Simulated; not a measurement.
Consider AgRhO2.

Space group R-3m; the calculation finds a residual pressure of about −7 GPa at this fixed cell. The cell comes from a database of computed structures, not from a measurement.

Input

```
crystal:
  lattice:
    - [1.5592178274, 0.9002148324, 6.33312221]
    - [-1.5592178274, 0.9002148324, 6.33312221]
    - [0.0, -1.8004296647, 6.33312221]
  atoms:
    - { symbol: Ag, position: [0.0, 0.0, 0.0] }
    - { symbol: Rh, position: [0.5, 0.5, 0.5] }
    - { symbol: O, position: [0.886975, 0.886975, 0.886975] }
    - { symbol: O, position: [0.113025, 0.113025, 0.113025] }
basis:
  ecutwfc: 500
  fft_grid_basis: typed
kpoints:
  mp_grid: { grid: [12, 12, 12] }
hamiltonian:
  xc: r2scan
scf:
  occupations: { method: gaussian, width: 0.05 }
output:
  forces: true
  stress: true
  eigenvalues: true
  bader: true
  write_density: true
  volumetric_format: npy
  elf: true
```

Run with:

```sh
dft run input.yaml --threads 1 --pin off --max-ram 2560MiB --backend cpu --events-out ev --progress --plain --runs-dir out
```

The picture shows the conventional cell (a = 3.12 Å, b = 3.12 Å, c = 19.00 Å, α = 90.00°, β = 90.00°, γ = 120.00°).

Method: DFT r2SCAN, scalar-relativistic, plane waves, PAW.

**What will a map of ρ − Σ ρ(atoms) show?**

O–Rh (2.07 Å): Δρ is −0.09 e/Å³ at the midpoint (close to a masked core, so read it with care).
- Ag–O (2.15 Å): Δρ is −0.019 e/Å³ at the midpoint (close to a masked core, so read it with care).
- Ag–Ag (3.12 Å): Δρ is +0.008 e/Å³ at the midpoint.
- Rh–Rh (3.12 Å): Δρ is −0.02 e/Å³ at the midpoint.
- Over the whole cell, outside the masked cores, the largest gain lies at the edge of the masked core of O, and the largest loss lies at the edge of the masked core of Rh.
- The rearranged charge, half the integral of |Δρ|, is about 0.30 e an atom.
- Bader charges: Ag +0.51, Rh +1.37 and O −0.94 e.

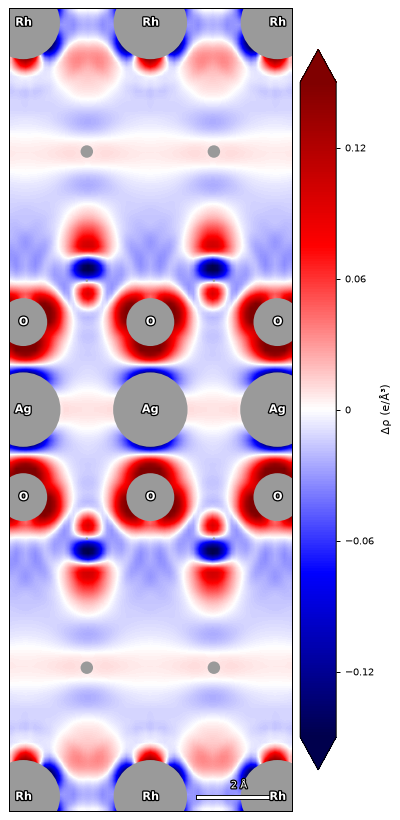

Computed deformation density: a map on the (100) plane of the conventional cell, with grey discs over the atomic cores.

Cores are masked to 0.9 Å (Ag), 0.9 Å (Rh) and 0.6 Å (O).

Core electrons are frozen (PAW), so the fields are smoothed inside the atomic spheres.

Run time: the run behind this (4 atoms in its input) took 90 s (wall time) on one thread of AMD EPYC 7R43 (Zen 3). The host was shared, and the program was a development build.
